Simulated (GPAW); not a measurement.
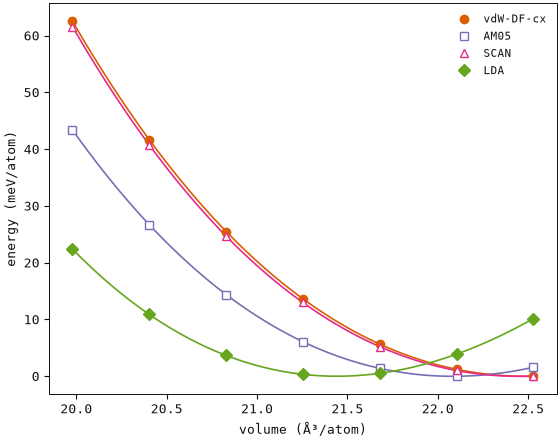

Figure. Energy against volume, with one curve for each functional, for BeTe (space group F-43m).

Settings that differ: vdW-DF-cx: potentials GPAW-PAW-data-sets-(gpaw-data-1.2.1); AM05: potentials PAW-data-sets-made-by gpaw-setup-for-the-functional; SCAN: potentials GPAW-PAW-data-sets-(gpaw-data-1.2.1); LDA: potentials GPAW-PAW-data-sets-(gpaw-data-1.2.1).

The fitted equilibrium volumes, smallest first, are LDA 21.441, AM05 22.084, SCAN 22.450, vdW-DF-cx 22.486 Å³/atom. The fitted bulk moduli, smallest first, are AM05 58.7, vdW-DF-cx 59.0, SCAN 59.5, LDA 64.0 GPa.

Computed with GPAW 26.7.0: PAW DFT in plane waves, on a grid or in atomic orbitals, no spin polarisation; energies at scaled volumes of the given cell, shape and fractions fixed, counted from the fit's minimum, third-order Birch-Murnaghan fit. All runs: no spin polarisation.

- k mesh: 7×7×7
- occupations: Fermi–Dirac
- smearing width: 0.05 eV
- wave cutoff: 800 eV

Limits of the calculation: the fit and the printed pressures may not fully agree, or the minimum may lie near the end of the range (vdW-DF-cx, SCAN).

Wall times with 2 atoms in the input: LDA equation of state, 37 s; AM05 equation of state, 49 s; vdW-DF-cx equation of state, 51 s; SCAN equation of state, 2.5 min. They ran on one thread of Intel Xeon 6975P-C (Granite Rapids). This isn't a like-for-like benchmark. The hosts were shared with other jobs.
